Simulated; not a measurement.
Structure data:

Space group P4/nmm:1 (No. 129). a = 4.126 Å, b = 4.126 Å, c = 6.958 Å, α = 90.00°, β = 90.00°, γ = 90.00°
| atom | site | symmetry | x | y | z |
| --- | --- | --- | --- | --- | --- |
| Sr | 2c | 4mm | 0.5000 | 0.0000 | 0.2021 |
| Cl | 2c | 4mm | 0.5000 | 0.0000 | 0.6429 |
| F | 2a | -4m2 | 0.0000 | 0.0000 | 0.0000 |

Before looking at a picture, describe the arrangement of atoms.

Formula: SrClF. It belongs to space group P4/nmm (No. 129) and has a primitive tetragonal lattice. It belongs to the family called PbFCl type. One cell contains 2 Sr, 2 Cl, 2 F, 6 atoms in all. Counting contacts within bonding distance, the coordination numbers are Sr 9, Cl 5 and F 4.

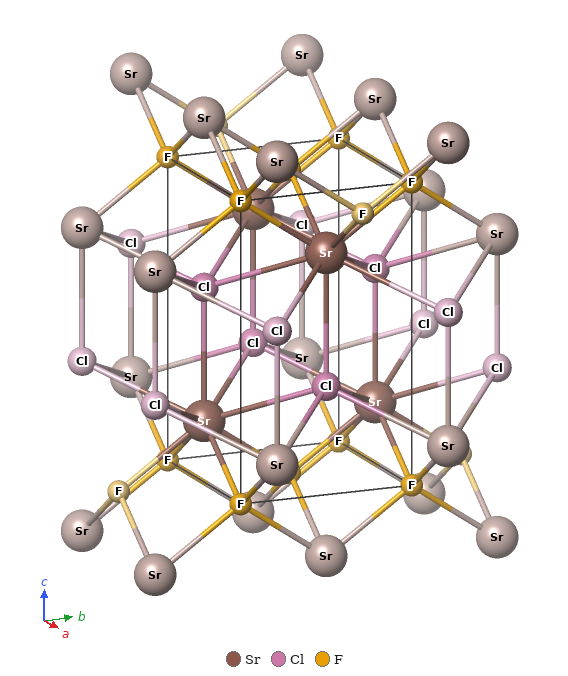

A ball-and-stick rendering, viewed slightly off an axis. One conventional unit cell is outlined, and atoms on its boundary appear in each equivalent place. Periodic images bonded to atoms of the box are shown as well, in fainter colours. Colours: strontium brown, chlorine pink, fluorine orange.

The starting point was a structure as deposited in the Crystallography Open Database. The atoms were relaxed in a fixed cell with DFT PBE, scalar-relativistic, plane waves, PAW.

The PBE relaxation behind this (6 atoms in its input) took 19 s on one thread of Intel Xeon Platinum 8259CL (Skylake/Cascade Lake). Command: `dft run input.yaml --threads 1 --pin off --max-ram 2560MiB --backend cpu --events-out ev --progress --plain --runs-dir out`. The host was shared, so the time is rough. The program was a development build.
